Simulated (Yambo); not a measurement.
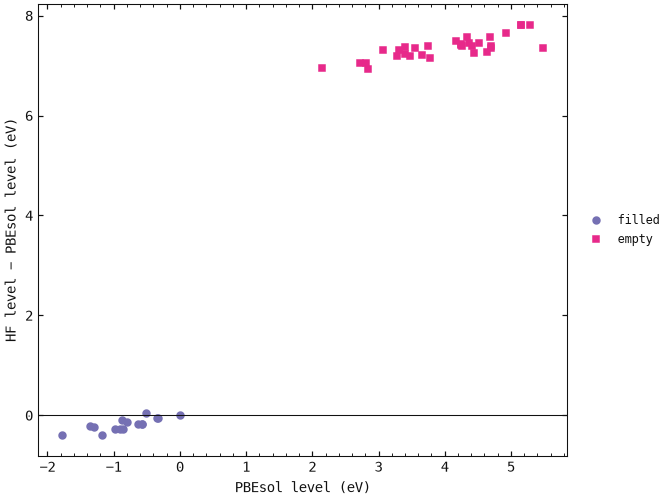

Change of each level from PBEsol to HF against its PBEsol energy, both sets counted from their own valence top.

System: rocksalt CsH, space group Fm-3m (No. 225), 2 atoms in the primitive cell; cubic a = 6.376 Å. Starting point: PBEsol, PseudoDojo 0.4.1 SR PBEsol standard, no spin polarisation, no spin-orbit coupling, 6×6×6 k mesh, 980 eV cutoff, fixed occupations (Yambo 5.3.0). Many-body step: HF with cutoff of exchange and Vxc 72 Ry.

By how much does the gap open?

Over the k points that were corrected, the smallest gap goes from 2.15 eV in PBEsol (direct at L) to 9.10 eV in HF (direct at L), a change of +6.95 eV (+323 %).

Is the correction a rigid shift of the empty levels?

Counted from the valence top, the lowest empty level moves by +6.95 eV at L, +7.31 eV at X and +7.81 eV at Γ; over the 16 points that were corrected the shifts run from +6.93 to +7.81 eV: a spread of 0.88 eV on a mean of 7.25 eV, so one scissor shift doesn't describe this level. Only two empty levels a point were corrected, so a higher one could drop under them. The top filled level also moves against the valence top, by −0.40 eV at X.

```csv
k point,PBEsol direct gap (eV),HF direct gap (eV)
L,2.15,9.10
X,4.24,11.94
Γ,6.92,15.12
```

Hartree-Fock has no screening and overstates gaps by far. Spin-orbit coupling is left out, which matters for Cs.

The Yambo run behind this (2 atoms in its input) needed 15 s of wall time on one thread of Arm Neoverse V2. The host was shared with other jobs, which can slow a run. The ground-state run before it isn't counted.
